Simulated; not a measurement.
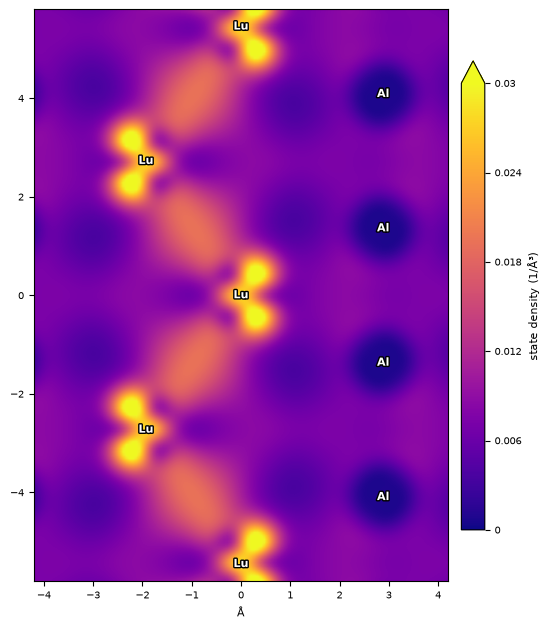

The picture shows: LuAl2. Density of the Kohn–Sham states from −0.25 to +0.25 eV about the Fermi level (the states at the Fermi level), scaled to one electron a cell: a map on the (110) plane of the conventional cell.

Space group Fd-3m. The cell comes from a database of computed structures, not from a measurement.

Level of theory: DFT r2SCAN, scalar-relativistic, plane waves, PAW.

In a PAW calculation such maps are meaningful between the atoms, not at the nuclei.

Q: Which atoms and orbitals make up these states?

A: Projected on a minimal set of atomic orbitals (Löwdin), they are Lu 5d (55 %) and Al 3p (35 %).
In space (atomic cells sized by Bader volumes) the density divides as Al about 55 % and Lu about 45 %.

Cost of the run: 16 s on 2 threads of Arm Neoverse N1, with other jobs on the host, peak memory 0.7 GiB.
